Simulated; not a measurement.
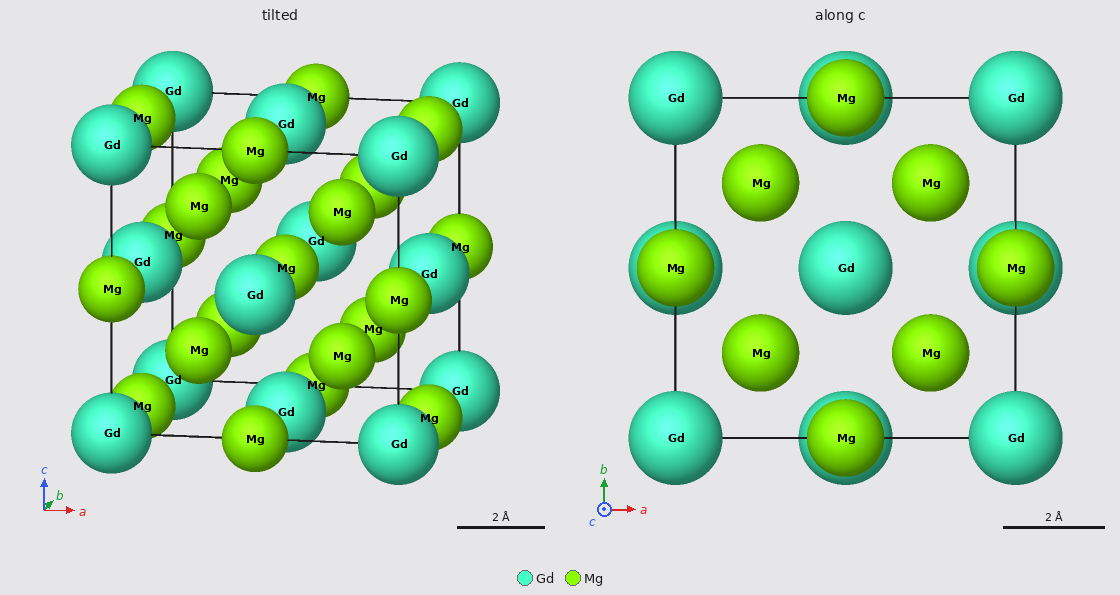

The crystal in a spheres-only representation, seen slightly off an axis and along the c axis. The lines enclose the conventional unit cell; boundary atoms appear with their images.

- The stoichiometry is GdMg$_{3}$.
- The structure has Fm-3m (No. 225) symmetry and a face-centred cubic lattice.
- Among the common structure types it is D0₃ (BiF₃ or Fe₃Al type).
- Content of the cell: 4 Gd, 12 Mg (Z = 4).
- Gd is coordinated by eight Mg in a cubic arrangement at about 2.9 Å. Mg takes two kinds of site: 4b with eight Mg in a cubic arrangement at about 2.9 Å; 8c with four Gd and four Mg in a cubic arrangement (about 2.9 Å to Gd, 2.9 Å to Mg).

The cell started as a structure as deposited in the Crystallography Open Database. The cell was then strained or its atoms displaced on purpose. A calculation with the program used it as input.

At this level of theory the cell isn't at rest (compressed, at 15 GPa), so its distances can differ from those at equilibrium, the more so the softer the solid.

Cost: the run behind this (4 atoms in its input) took 4.5 s of wall time on 2 threads of Arm Neoverse V1, with a peak memory of 0.42 GiB. The host was shared, so the time is rough. The program was a development build.
